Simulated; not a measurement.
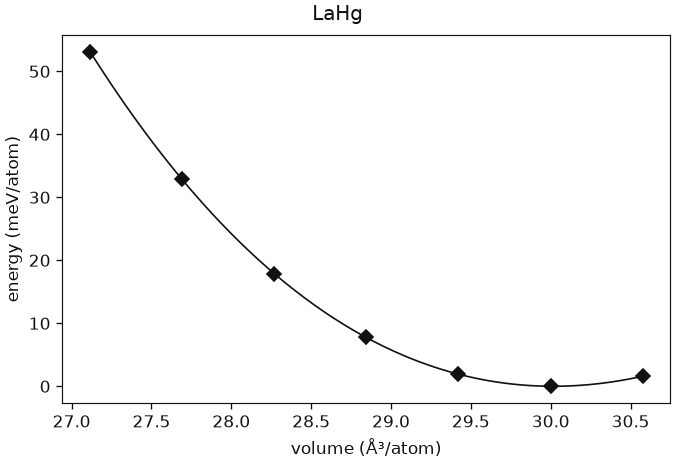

The picture above shows the energy against volume for LaHg, space group Pm-3m (No. 221).

Starting cell:
```cif
data_structure
_symmetry_space_group_name_H-M 'P 1'
_symmetry_Int_Tables_number 1
_cell_length_a 3.8640
_cell_length_b 3.8640
_cell_length_c 3.8640
_cell_angle_alpha 90.000
_cell_angle_beta 90.000
_cell_angle_gamma 90.000
_cell_volume 57.69
loop_
_atom_site_label
_atom_site_type_symbol
_atom_site_fract_x
_atom_site_fract_y
_atom_site_fract_z
_atom_site_occupancy
Hg1 Hg 0.00000 0.00000 0.00000 1
La1 La 0.50000 0.50000 0.50000 1
```

Calculation: plane-wave DFT, no spin polarisation; energies at scaled volumes of the given cell, shape and fractions fixed, counted from the fit's minimum, third-order Birch-Murnaghan fit. Level: PBE.

```json
{"setting": "k mesh", "value": "7×7×7"}
{"setting": "occupations", "value": "Fermi–Dirac"}
{"setting": "smearing width", "value": "0.05 eV"}
{"setting": "potentials", "value": "built-in PAW"}
{"setting": "wave cutoff", "value": "420 eV"}
{"setting": "density cutoff", "value": "1680 eV"}
```

This calculation gives: equilibrium volume 30.02 Å³/atom and bulk modulus 50.6 GPa.

Now Hg is replaced by Zn on all its sites, which gives LaZn in the same structure. How do these quantities change?

The equilibrium volume falls from 30.02 to 26.76 Å³/atom (−11 %) and the bulk modulus falls from 50.6 to 47.2 GPa (−6.7 %).

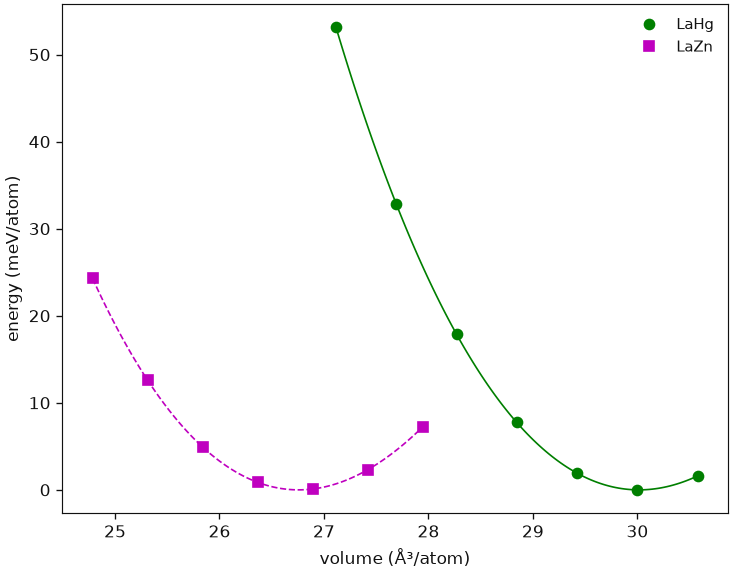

The two results together.

For LaHg, limits of the calculation: spin-orbit coupling left out, heavy elements.

V0 and the bulk modulus come from third-order Birch–Murnaghan fits.

Cost: of two timed runs behind this (PBE equation of state; inputs of 2 atoms), the shorter took 6.1 s of wall time and the longer 7.5 s, on 2 threads of Arm Neoverse V1. The hosts were shared, so the times are rough. The program was a development build.
